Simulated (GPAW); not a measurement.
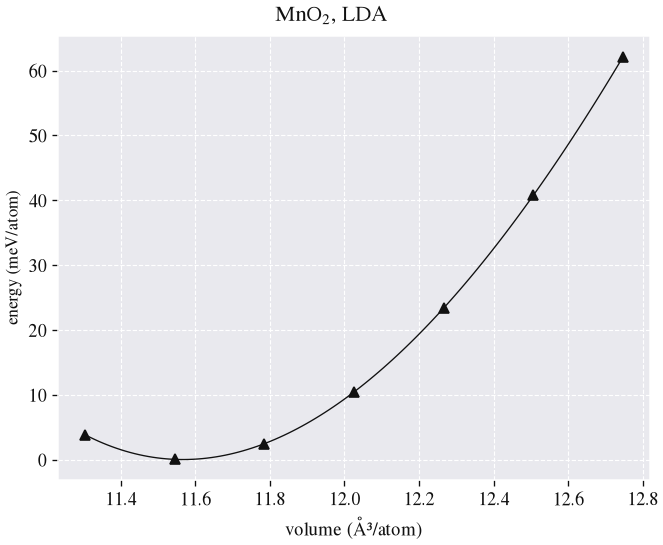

The figure shows the energy against volume for MnO₂, space group P6_3/mmc (No. 194).

Cell as given: a = 2.855 Å, b = 2.855 Å, c = 10.222 Å, α = 90.00°, β = 90.00°, γ = 120.00°; 6 atoms.

How it was computed, with GPAW 26.7.0: PAW DFT in plane waves, on a grid or in atomic orbitals, collinear spins; energies at scaled volumes of the given cell, shape and fractions fixed, counted from the fit's minimum, third-order Birch-Murnaghan fit. Level: LDA, collinear spin.

```
         setting                                 value
          k mesh                                 7×7×2
     occupations                           Fermi–Dirac
  smearing width                               0.05 eV
      potentials  GPAW PAW data sets (gpaw data 1.2.1)
     wave cutoff                                800 eV
program settings                              basis pw
```

This calculation gives: equilibrium volume 11.57 Å³/atom and bulk modulus 197 GPa.

Now the level changes from LDA to r2SCAN. How do these quantities change?

The equilibrium volume rises from 11.57 to 12.16 Å³/atom (+5.1 %) and the bulk modulus falls from 197 to 184 GPa (−6.6 %).

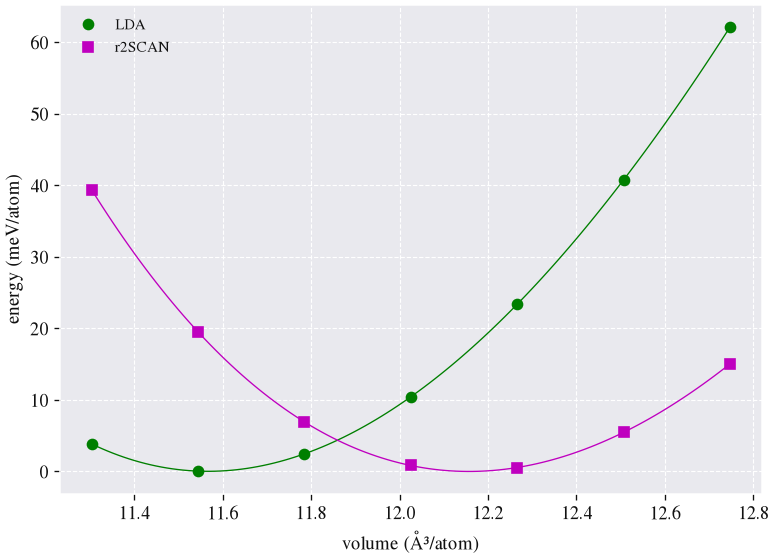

The two results together.

For LDA, limits of the calculation: the atomic fractions, and in a volume scan the shape, are frozen while scaling, which makes layered, chain and framework solids too stiff.

For r2SCAN, limits of the calculation: the atomic fractions, and in a volume scan the shape, are frozen while scaling, which makes layered, chain and framework solids too stiff.

V0 and the bulk modulus come from third-order Birch–Murnaghan fits.

Wall-clock times with 6 atoms in the input: LDA equation of state, 4.4 min on 4 MPI ranks of Arm Neoverse V1; r2SCAN equation of state, 8.1 min on 4 MPI ranks of Arm Neoverse V2. This isn't a like-for-like benchmark. The hosts were shared with other jobs, which can slow a run.
